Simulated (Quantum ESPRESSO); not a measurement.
# Relaxation of cell and atoms, with input and output: SnS (part 1 of 3)

The run: relaxation of cell and atoms of SnS (Cmcm, 4 atoms in the cell). Method and program: Kohn-Sham DFT of a periodic cell, PBE with D3(BJ), PseudoDojo 0.4.1 SR PBE standard, no spin polarisation (Quantum ESPRESSO 7.5).

The structure derives from an entry of the Crystallography Open Database.

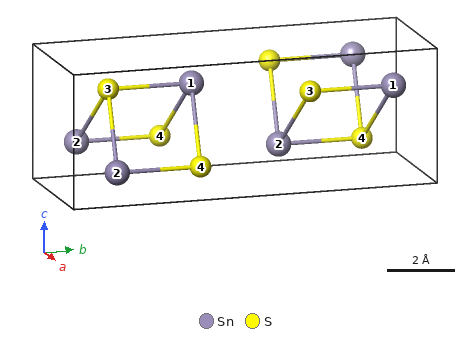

Figure 1. The input geometry (ball-and-stick view of the cell 2 times as large as that of the calculation, set on its symmetry axes, seen slightly off an axis; atoms are numbered from 1 in the order of the input). Near neighbours in the crystal (not all of them lie inside the picture): Sn has 5 S at 2.63 to 2.96 Å; S has 5 Sn at 2.63 to 2.96 Å.

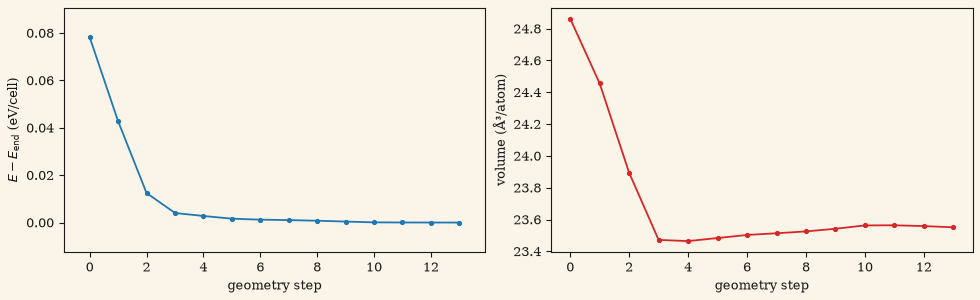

Figure 2. Progress of the relaxation, step by step (steps are counted from 0).

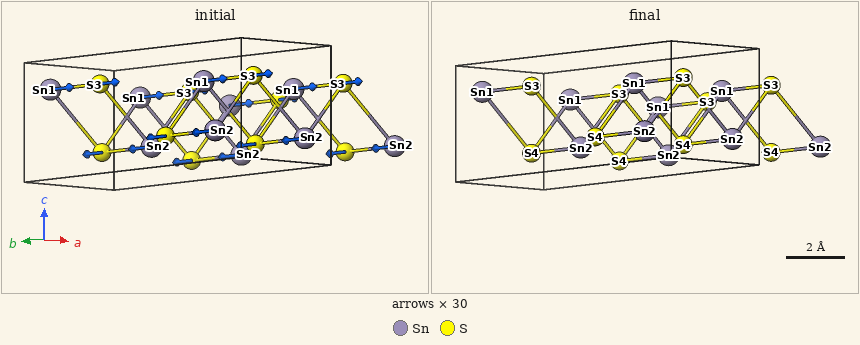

Figure 3. Before (left) and after (right) the relaxation, at one scale (ball-and-stick view of the cell 2 times as large as that of the calculation, set on its symmetry axes, repeated 2 × 1 × 1, seen at an oblique angle). The blue arrows give the displacements (without the part carried along by the change of the cell), magnified 30 times. Over 13 geometry steps the energy falls by 78.3 meV per cell of the calculation. Largest force component: 0.4 eV/Å at the start, 0.0096 eV/Å at the end. The largest moves relative to the cell, 0.042 Å, are those of Sn1 and Sn2. Largest moves by element: Sn 0.042 Å, S 0.035 Å. The volume changes by −5.3 %, with a 4.148 → 4.062 Å (−2.1 %), b 11.480 → 11.406 Å (−0.6 %), c 4.177 → 4.067 Å (−2.6 %). Among the contacts that change: Sn1–S4 2.965 → 2.887 Å, Sn1–S3 2.629 → 2.605 Å. Among the angles that change: S3–Sn2–S3 166.2° → 169.0°, Sn2–S3–Sn2 166.2° → 169.0°. The space group stays Cmcm (No. 63). (Atoms are counted from 1 in the order of the input.)

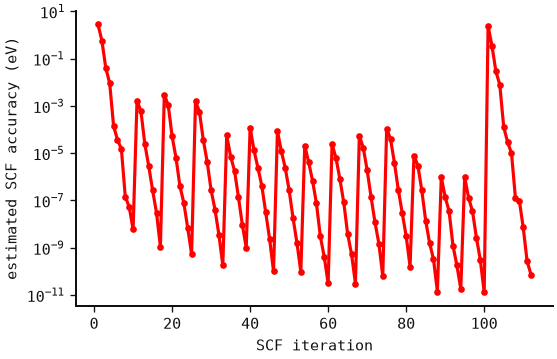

Figure 4. Convergence of the self-consistent field: estimated SCF accuracy against the iteration. The field takes 112 iterations in all.

The input and output of the run follow.

## Input
```
&CONTROL
  calculation = 'vc-relax'
  prefix = 'pwscf'
  outdir = './tmp'
  pseudo_dir = './pseudo'
  tprnfor = .true.
  tstress = .true.
  disk_io = 'low'
  nstep = 40
  forc_conv_thr = 0.0004
  etot_conv_thr = 1d-05
/
&SYSTEM
  ibrav = 0
  nat = 4
  ntyp = 2
  ecutwfc = 72
  nbnd = 28
  occupations = 'smearing'
  smearing = 'fd'
  degauss = 0.00367493
  vdw_corr = 'grimme-d3'
  dftd3_version = 4
/
&ELECTRONS
  conv_thr = 8d-10
  electron_maxstep = 120
  mixing_beta = 0.5
/
&IONS
  ion_dynamics = 'bfgs'
/
&CELL
  cell_dynamics = 'bfgs'
  press = 0
  press_conv_thr = 0.3
/
ATOMIC_SPECIES
Sn   118.7100 Sn.upf
S     32.0600 S.upf
CELL_PARAMETERS angstrom
   2.0740000000   -5.7400000000    0.0000000000
   2.0740000000    5.7400000000    0.0000000000
   0.0000000000    0.0000000000    4.1770000000
ATOMIC_POSITIONS angstrom
Sn     2.0740000000    4.3624000000    3.1327500000
Sn     2.0740000000   -4.3624000000    1.0442500000
S      2.0740000000    1.7334800000    3.1327500000
S      2.0740000000   -1.7334800000    1.0442500000
K_POINTS automatic
6 6 6 0 0 0
```

Launch command:
```bash
OMP_NUM_THREADS=1 pw.x -in pw.in > pw.out
```

## The program's output
```
This program is part of the open-source Quantum ESPRESSO suite
     for quantum simulation of materials; please cite
         "P. Giannozzi et al., J. Phys.:Condens. Matter 21 395502 (2009);
         "P. Giannozzi et al., J. Phys.:Condens. Matter 29 465901 (2017);
         "P. Giannozzi et al., J. Chem. Phys. 152 154105 (2020);
          URL
     in publications or presentations arising from this work. More details at

     Message from routine setup:
     using ibrav=0 with symmetry is DISCOURAGED, use correct ibrav instead

     G-vector sticks info
     --------------------
     sticks:   dense  smooth     PW     G-vecs:    dense   smooth      PW
     Sum        1955    1955    595                55369    55369    9373

     Using Slab Decomposition

     bravais-lattice index     =            0
     lattice parameter (alat)  =      11.5334  a.u.
     unit-cell volume          =     671.1378 (a.u.)^3
     number of atoms/cell      =            4
     number of atomic types    =            2
     number of electrons       =        40.00
     number of Kohn-Sham states=           28
     kinetic-energy cutoff     =      72.0000  Ry
     charge density cutoff     =     288.0000  Ry
     scf convergence threshold =      8.0E-10
     mixing beta               =       0.5000
     number of iterations used =            8  plain     mixing
     energy convergence thresh.=      1.0E-05
     force convergence thresh. =      4.0E-04
     press convergence thresh. =      3.0E-01
     Exchange-correlation= PBE
                           (   1   4   3   4   0   0   0)
     nstep                     =           40

     celldm(1)=  11.533380  celldm(2)=   0.000000  celldm(3)=   0.000000
     celldm(4)=   0.000000  celldm(5)=   0.000000  celldm(6)=   0.000000

     crystal axes: (cart. coord. in units of alat)
               a(1) = (   0.339822  -0.940490   0.000000 )
               a(2) = (   0.339822   0.940490   0.000000 )
               a(3) = (   0.000000   0.000000   0.684395 )

     reciprocal axes: (cart. coord. in units 2 pi/alat)
               b(1) = (  1.471360 -0.531638  0.000000 )
               b(2) = (  1.471360  0.531638 -0.000000 )
               b(3) = ( -0.000000  0.000000  1.461145 )

     PseudoPot. # 1 for Sn read from file:
     Sn.upf
     Pseudo is Norm-conserving + core correction, Zval = 14.0
     Generated using ONCVPSP code by D. R. Hamann
     Using radial grid of 1628 points,  6 beta functions with:
                l(1) =   0
                l(2) =   0
                l(3) =   1
                l(4) =   1
                l(5) =   2
                l(6) =   2

     PseudoPot. # 2 for S  read from file:
     S.upf
     Pseudo is Norm-conserving + core correction, Zval =  6.0
     Generated using ONCVPSP code by D. R. Hamann
     Using radial grid of 1146 points,  6 beta functions with:
                l(1) =   0
                l(2) =   0
                l(3) =   1
                l(4) =   1
                l(5) =   2
                l(6) =   2

     atomic species   valence    mass     pseudopotential
     Sn               14.00   118.71000     Sn( 1.00)
     S                 6.00    32.06000     S ( 1.00)

      8 Sym. Ops., with inversion, found ( 4 have fractional translation)

   Cartesian axes

     site n.     atom                  positions (alat units)
         1        Sn     tau(   1) = (   0.3398216   0.7147723   0.5132961  )
         2        Sn     tau(   2) = (   0.3398216  -0.7147723   0.1710987  )
         3        S      tau(   3) = (   0.3398216   0.2840280   0.5132961  )
         4        S      tau(   4) = (   0.3398216  -0.2840280   0.1710987  )

     --------------------------------------------
     DFT-D3 Dispersion Correction (3-body terms):
     --------------------------------------------
       Reference C6 values for interpolation:

         atom   Coordination number   C6
         S          0.000           268.01
         S          0.995           261.99
         S          1.990           251.62
         Sn         0.000          1255.14
         Sn         0.951          1084.09
         Sn         1.950          1010.83
         Sn         2.926           818.29
         Sn         3.912           672.20

       Values used:

         atom   Coordination number  R0_AB[au]  C6      C8
         Sn         4.579            3.957    672.22  84370.88
         Sn         4.579            3.957    672.22  84370.88
         S          3.524            3.128    251.62  12327.25
         S          3.524            3.128    251.62  12327.25

         Molecular C6 ( Ry / a.u.^6 ) =      6976.49

     number of k points=    52  Fermi-Dirac smearing, width (Ry)=  0.0037
                       cart. coord. in units 2pi/alat
        k(    1) = (   0.0000000   0.0000000   0.0000000), wk =   0.0092593
        k(    2) = (   0.0000000   0.0000000   0.2435241), wk =   0.0185185
        k(    3) = (   0.0000000   0.0000000   0.4870483), wk =   0.0185185
        k(    4) = (   0.0000000   0.0000000  -0.7305724), wk =   0.0092593
        k(    5) = (   0.2452267   0.0886063   0.0000000), wk =   0.0370370
        k(    6) = (   0.2452267   0.0886063   0.2435241), wk =   0.0740741
        k(    7) = (   0.2452267   0.0886063   0.4870483), wk =   0.0740741
        k(    8) = (   0.2452267   0.0886063  -0.7305724), wk =   0.0370370
        k(    9) = (   0.4904534   0.1772126   0.0000000), wk =   0.0370370
        k(   10) = (   0.4904534   0.1772126   0.2435241), wk =   0.0740741
        k(   11) = (   0.4904534   0.1772126   0.4870483), wk =   0.0740741
        k(   12) = (   0.4904534   0.1772126  -0.7305724), wk =   0.0370370
        k(   13) = (  -0.7356801  -0.2658189   0.0000000), wk =   0.0185185
        k(   14) = (  -0.7356801  -0.2658189   0.2435241), wk =   0.0370370
        k(   15) = (  -0.7356801  -0.2658189   0.4870483), wk =   0.0370370
        k(   16) = (  -0.7356801  -0.2658189  -0.7305724), wk =   0.0185185
        k(   17) = (   0.4904534   0.0000000   0.0000000), wk =   0.0185185
        k(   18) = (   0.4904534   0.0000000   0.2435241), wk =   0.0370370
        k(   19) = (   0.4904534   0.0000000   0.4870483), wk =   0.0370370
        k(   20) = (   0.4904534   0.0000000  -0.7305724), wk =   0.0185185
        k(   21) = (   0.7356801   0.0886063   0.0000000), wk =   0.0370370
        k(   22) = (   0.7356801   0.0886063   0.2435241), wk =   0.0740741
        k(   23) = (   0.7356801   0.0886063   0.4870483), wk =   0.0740741
        k(   24) = (   0.7356801   0.0886063  -0.7305724), wk =   0.0370370
        k(   25) = (  -0.4904534  -0.3544252   0.0000000), wk =   0.0370370
        k(   26) = (  -0.4904534  -0.3544252   0.2435241), wk =   0.0740741
        k(   27) = (  -0.4904534  -0.3544252   0.4870483), wk =   0.0740741
        k(   28) = (  -0.4904534  -0.3544252  -0.7305724), wk =   0.0370370
        k(   29) = (  -0.2452267  -0.2658189   0.0000000), wk =   0.0370370
        k(   30) = (  -0.2452267  -0.2658189   0.2435241), wk =   0.0740741
        k(   31) = (  -0.2452267  -0.2658189   0.4870483), wk =   0.0740741
        k(   32) = (  -0.2452267  -0.2658189  -0.7305724), wk =   0.0370370
        k(   33) = (   0.0000000  -0.1772126   0.0000000), wk =   0.0185185
        k(   34) = (   0.0000000  -0.1772126   0.2435241), wk =   0.0370370
        k(   35) = (   0.0000000  -0.1772126   0.4870483), wk =   0.0370370
        k(   36) = (   0.0000000  -0.1772126  -0.7305724), wk =   0.0185185
        k(   37) = (   0.9809068   0.0000000   0.0000000), wk =   0.0185185
        k(   38) = (   0.9809068   0.0000000   0.2435241), wk =   0.0370370
        k(   39) = (   0.9809068   0.0000000   0.4870483), wk =   0.0370370
        k(   40) = (   0.9809068   0.0000000  -0.7305724), wk =   0.0185185
        k(   41) = (  -0.2452267  -0.4430315   0.0000000), wk =   0.0370370
        k(   42) = (  -0.2452267  -0.4430315   0.2435241), wk =   0.0740741
        k(   43) = (  -0.2452267  -0.4430315   0.4870483), wk =   0.0740741
        k(   44) = (  -0.2452267  -0.4430315  -0.7305724), wk =   0.0370370
        k(   45) = (  -0.0000000  -0.3544252   0.0000000), wk =   0.0185185
        k(   46) = (  -0.0000000  -0.3544252   0.2435241), wk =   0.0370370
        k(   47) = (  -0.0000000  -0.3544252   0.4870483), wk =   0.0370370
        k(   48) = (  -0.0000000  -0.3544252  -0.7305724), wk =   0.0185185
        k(   49) = (  -1.4713602   0.0000000   0.0000000), wk =   0.0092593
        k(   50) = (  -1.4713602   0.0000000   0.2435241), wk =   0.0185185
        k(   51) = (  -1.4713602   0.0000000   0.4870483), wk =   0.0185185
        k(   52) = (  -1.4713602   0.0000000  -0.7305724), wk =   0.0092593

     Dense  grid:    55369 G-vectors     FFT dimensions: (  64,  64,  48)

     Initial potential from superposition of free atoms

     starting charge      39.9969, renormalised to      40.0000
     Starting wfcs are   26 randomized atomic wfcs +    2 random wfcs

     Self-consistent Calculation

     iteration #  1     ecut=    72.00 Ry     beta= 0.50
     Davidson diagonalization with overlap
     ethr =  1.00E-02,  avg # of iterations =  4.1

     Threshold (ethr) on eigenvalues was too large:
     Diagonalizing with lowered threshold

     Davidson diagonalization with overlap
     ethr =  5.28E-04,  avg # of iterations =  1.6

     total energy              =    -359.53159241 Ry
     estimated scf accuracy    <       0.20658122 Ry

     iteration #  2     ecut=    72.00 Ry     beta= 0.50
     Davidson diagonalization with overlap
     ethr =  5.16E-04,  avg # of iterations =  2.2

     total energy              =    -359.58540319 Ry
     estimated scf accuracy    <       0.04265138 Ry

     iteration #  3     ecut=    72.00 Ry     beta= 0.50
     Davidson diagonalization with overlap
     ethr =  1.07E-04,  avg # of iterations =  2.5

     total energy              =    -359.59377163 Ry
     estimated scf accuracy    <       0.00293798 Ry

     iteration #  4     ecut=    72.00 Ry     beta= 0.50
     Davidson diagonalization with overlap
     ethr =  7.34E-06,  avg # of iterations =  6.2

     total energy              =    -359.59422492 Ry
     estimated scf accuracy    <       0.00067032 Ry

     iteration #  5     ecut=    72.00 Ry     beta= 0.50
     Davidson diagonalization with overlap
     ethr =  1.68E-06,  avg # of iterations =  2.0

     total energy              =    -359.59428956 Ry
     estimated scf accuracy    <       0.00001018 Ry

     iteration #  6     ecut=    72.00 Ry     beta= 0.50
     Davidson diagonalization with overlap
     ethr =  2.54E-08,  avg # of iterations =  3.2

     total energy              =    -359.59429330 Ry
     estimated scf accuracy    <       0.00000270 Ry

     iteration #  7     ecut=    72.00 Ry     beta= 0.50
     Davidson diagonalization with overlap
     ethr =  6.74E-09,  avg # of iterations =  2.0

     total energy              =    -359.59429382 Ry
     estimated scf accuracy    <       0.00000113 Ry

     iteration #  8     ecut=    72.00 Ry     beta= 0.50
     Davidson diagonalization with overlap
     ethr =  2.82E-09,  avg # of iterations =  2.0

     total energy              =    -359.59429402 Ry
     estimated scf accuracy    <       0.00000001 Ry

     iteration #  9     ecut=    72.00 Ry     beta= 0.50
     Davidson diagonalization with overlap
     ethr =  3.74E-11,  avg # of iterations =  4.0

     total energy              =    -359.59429403 Ry
     estimated scf accuracy    <          4.0E-09 Ry

     iteration # 10     ecut=    72.00 Ry     beta= 0.50
     Davidson diagonalization with overlap
     ethr =  1.00E-11,  avg # of iterations =  2.0

     End of self-consistent calculation

          k = 0.0000 0.0000 0.0000 (  6931 PWs)   bands (ev):

   -13.3113 -13.3109 -13.2974 -13.2849 -13.2795 -13.2768 -13.2551 -13.2532
   -13.2478 -13.2122  -5.3959  -3.7157   2.1648   2.4272   3.5689   4.5650
     4.9958   5.8347   6.3109   7.4732  11.8688  11.9126  12.0769  12.3884
    13.1470  13.7382  13.7605  14.3726

          k = 0.0000 0.0000 0.2435 (  6923 PWs)   bands (ev):

   -13.3088 -13.3062 -13.2973 -13.2878 -13.2834 -13.2712 -13.2541 -13.2528
   -13.2468 -13.2171  -5.2491  -3.7402   1.6699   2.3177   3.4110   4.9730
     5.1820   5.9839   6.6201   7.2908  11.1432  11.2226  11.8251  12.4568
    12.6688  12.8337  13.8217  15.2329

          k = 0.0000 0.0000 0.4870 (  6951 PWs)   bands (ev):

   -13.3051 -13.3034 -13.2929 -13.2905 -13.2856 -13.2589 -13.2585 -13.2489
   -13.2455 -13.2290  -4.8461  -3.9049   1.0762   1.6948   3.7249   5.1780
     5.6796   6.2808   7.1836   7.2521   9.9639  10.1436  10.1798  11.0612
    13.0231  13.2939  14.9409  16.5870

          k = 0.0000 0.0000-0.7306 (  6950 PWs)   bands (ev):

   -13.3032 -13.3032 -13.2945 -13.2945 -13.2700 -13.2700 -13.2461 -13.2461
   -13.2434 -13.2434  -4.3199  -4.3199   1.1006   1.1006   4.4968   4.4968
     6.2191   6.2191   7.6202   7.6202   9.2644   9.2644  10.0285  10.0285
    13.2398  13.2398  17.4909  17.4909

          k = 0.2452 0.0886 0.0000 (  6931 PWs)   bands (ev):

   -13.3090 -13.3075 -13.2966 -13.2872 -13.2805 -13.2719 -13.2590 -13.2533
   -13.2464 -13.2135  -5.2344  -3.7453   1.5004   2.3234   3.4736   4.7910
     5.3201   6.3886   6.5886   7.4345  10.3806  11.5578  12.1248  12.3933
    12.6222  13.0652  14.2093  14.8040

          k = 0.2452 0.0886 0.2435 (  6922 PWs)   bands (ev):

   -13.3054 -13.3038 -13.2962 -13.2913 -13.2852 -13.2661 -13.2571 -13.2533
   -13.2462 -13.2177  -5.0937  -3.7580   1.4072   2.1494   3.6068   4.2158
     5.6035   6.1129   7.1546   7.4076  10.0793  10.4960  11.6312  12.3126
    12.8762  13.4871  14.2771  15.5470

          k = 0.2452 0.0886 0.4870 (  6933 PWs)   bands (ev):

   -13.3022 -13.3003 -13.2970 -13.2934 -13.2845 -13.2613 -13.2527 -13.2521
   -13.2459 -13.2276  -4.7131  -3.8811   1.1638   1.6713   3.9743   4.2896
     5.4344   6.0472   6.7093   7.2730   9.6038  10.2690  11.5005  11.8283
    12.6071  13.4032  15.5110  16.2072

          k = 0.2452 0.0886-0.7306 (  6946 PWs)   bands (ev):

   -13.3015 -13.3015 -13.2968 -13.2968 -13.2704 -13.2704 -13.2495 -13.2495
   -13.2390 -13.2390  -4.2340  -4.2340   1.2125   1.2125   4.4745   4.4745
     5.5865   5.5865   6.5365   6.5365  10.2287  10.2287  11.2038  11.2038
    13.0154  13.0154  16.5538  16.5538

          k = 0.4905 0.1772 0.0000 (  6930 PWs)   bands (ev):

   -13.3043 -13.3007 -13.2958 -13.2918 -13.2817 -13.2666 -13.2617 -13.2527
   -13.2451 -13.2162  -4.8032  -3.8871   0.5835   1.6106   4.2175   5.4076
     5.8604   6.4864   7.1700   7.5658   9.3685  10.0992  10.6695  11.3364
    11.8876  13.3938  15.0818  15.5737

          k = 0.4905 0.1772 0.2435 (  6923 PWs)   bands (ev):

   -13.3010 -13.2988 -13.2952 -13.2945 -13.2878 -13.2624 -13.2600 -13.2506
   -13.2469 -13.2188  -4.6845  -3.8655   0.7463   1.7046   4.1365   4.4649
     5.5179   6.4442   6.7383   7.4644   9.5899  10.2165  10.7507  11.9098
    12.7476  13.3499  15.0277  15.7802

          k = 0.4905 0.1772 0.4870 (  6910 PWs)   bands (ev):
```

Timing: the PBE+D3(BJ) cell relaxation behind this (4 atoms in its input) needed 27 min of wall time on one thread of Intel Xeon 6975P-C (Granite Rapids). The host was shared, so the time is rough.
